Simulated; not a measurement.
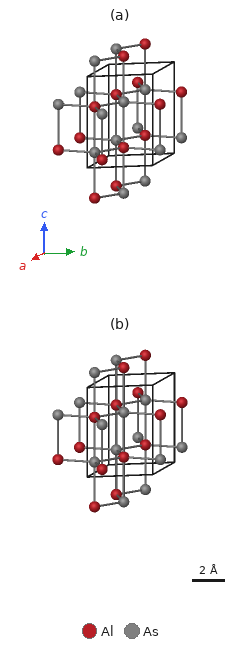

The structure of crystalline AlAs (a generated structure, set up in P6_3/mmc) before (top) and after (bottom) a relaxation, at one scale.

Style: ball-and-stick. Shown: the cell of the calculation, repeated 2 × 1 × 1 with one cell outlined, slightly off an axis.

Case: B → Al, N → As on all its sites, cell and atoms relaxed.

The calculation used an electronic-structure code, DFT r2SCAN, scalar-relativistic, plane waves, PAW.

The input:
```yaml
crystal:
  lattice:
    - [4.1795609316, 0.0, 0.0]
    - [-2.0897804658, 3.6196059434, 0.0]
    - [0.0, 0.0, 5.8492653152]
  atoms:
    - { symbol: Al, position: [0.3333333333, 0.6666666667, 0.25] }
    - { symbol: Al, position: [0.6666666667, 0.3333333333, 0.75] }
    - { symbol: As, position: [0.3333333333, 0.6666666667, 0.75] }
    - { symbol: As, position: [0.6666666667, 0.3333333333, 0.25] }
basis:
  ecutwfc: 500
kpoints:
  mp_grid: { grid: [12, 12, 8] }
hamiltonian:
  xc: r2scan
scf:
  occupations: { method: gaussian, width: 0.1 }
output:
  forces: true
  stress: true
  eigenvalues: true
relax:
  adjacent_minimum: "off"
  f_tol: 0.01
  max_steps: 60
  cell: { stress_tol: 0.1 }
```

Run as
```bash
dft run input.yaml --threads 1 --pin off --max-ram 2560MiB --backend cpu --events-out ev --progress --plain --runs-dir out
```

Question: What changed between the two?

Answer: No atom moves by more than 0.005 Å relative to the cell. Cell: a = b 4.180 → 4.209 Å (+0.7 %), c 5.849 → 5.731 Å (−2.0 %). Volume −0.6 %. Near-neighbour distances that change, for instance: Al1–As3 2.925 → 2.865 Å, Al1–As4 2.413 → 2.430 Å. The space group stays P6_3/mmc (No. 194). The energy falls by 11.4 meV per cell of the calculation in 3 accepted moves (4 points after the start). All forces vanish by symmetry, so only the cell relaxes. Pressure: 0.18 GPa at the start and 0.00 GPa at the end. The SCF was repeated once at an unchanged geometry on a basis and grid sized afresh for the cell, which shifted the energy by less than 0.05 meV per cell of the calculation at most. Cost: 3.3 min on 1 thread of Intel(R) Xeon(R) Processor @ 2.50GHz (Skylake/Cascade Lake), with other jobs on the host, peak memory 0.72 GiB.
